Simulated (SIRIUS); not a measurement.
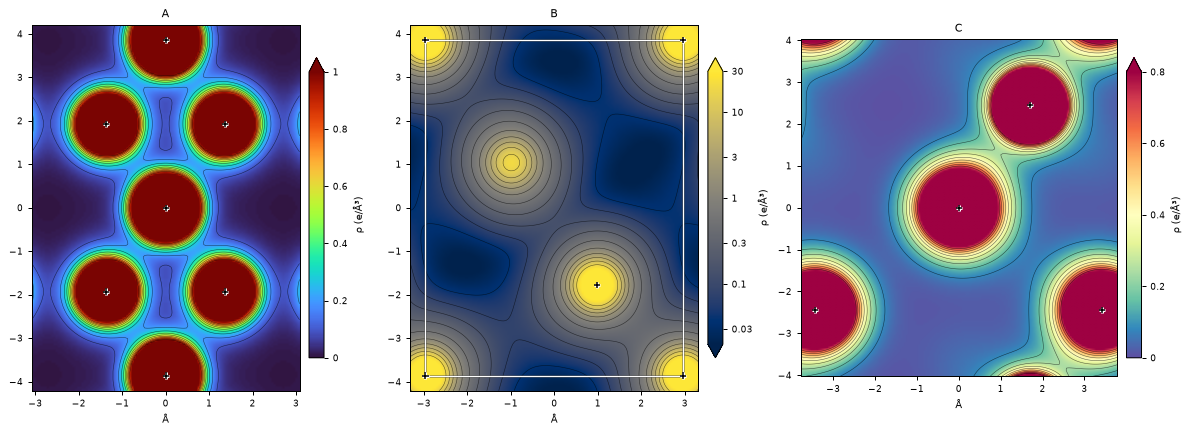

The electron density of 3 systems, each on a plane through atoms (crosses mark nuclei in the plane).

Level of theory: Kohn-Sham DFT of a periodic cell, PBEsol, all-electron FP-LAPW in SIRIUS 7.12.0.

System 1: CdI₂, the (110) plane of the conventional cell. Space group P-3m1.

System 2: Te, the (110) plane of the conventional cell. Space group P3₁21.

```
Te
1.0
     4.45400    0.00000    0.00000
    -2.22700    3.85728    0.00000
     0.00000    0.00000    5.92400
Te
3
Direct
  0.73100 0.73100 0.00000
  0.00000 0.26900 0.66667
  0.26900 0.00000 0.33333
```

System 3: CaF₂, the (110) plane of the conventional cell. Space group Fm-3m.

```yaml
crystal:
  lattice:
    - [5.46200, 0.00000, 0.00000]
    - [0.00000, 5.46200, 0.00000]
    - [0.00000, 0.00000, 5.46200]
  atoms:
    - { symbol: Ca, position: [0.00000, 0.00000, 0.00000] }
    - { symbol: Ca, position: [0.50000, 0.50000, 0.00000] }
    - { symbol: Ca, position: [0.50000, 0.00000, 0.50000] }
    - { symbol: Ca, position: [0.00000, 0.50000, 0.50000] }
    - { symbol: F, position: [0.75000, 0.25000, 0.25000] }
    - { symbol: F, position: [0.25000, 0.75000, 0.25000] }
    - { symbol: F, position: [0.25000, 0.25000, 0.75000] }
    - { symbol: F, position: [0.75000, 0.75000, 0.75000] }
    - { symbol: F, position: [0.25000, 0.25000, 0.25000] }
    - { symbol: F, position: [0.75000, 0.75000, 0.25000] }
    - { symbol: F, position: [0.75000, 0.25000, 0.75000] }
    - { symbol: F, position: [0.25000, 0.75000, 0.75000] }
```

**Which map belongs to which system?**

Panel A is system 3, CaF₂: the plane holds Ca and F. Ca–F (2.37 Å): ρ at the midpoint is about 0.22 e/Å³. Panel B is system 2, Te: the plane holds Te. Te–Te (2.86 Å): ρ is about 0.39 e/Å³ halfway. Panel C is system 1, CdI₂: the plane holds I and Cd. Cd–I (2.99 Å): the density is about 0.26 e/Å³ at the midpoint.

Timing: 3 timed runs behind this (PBEsol single point; inputs of 3 atoms) took 64 s to 2.3 min of wall time each, on one thread of various AMD EPYC, Arm Neoverse and Intel Xeon processors. The hosts were shared with other jobs, which can slow a run.
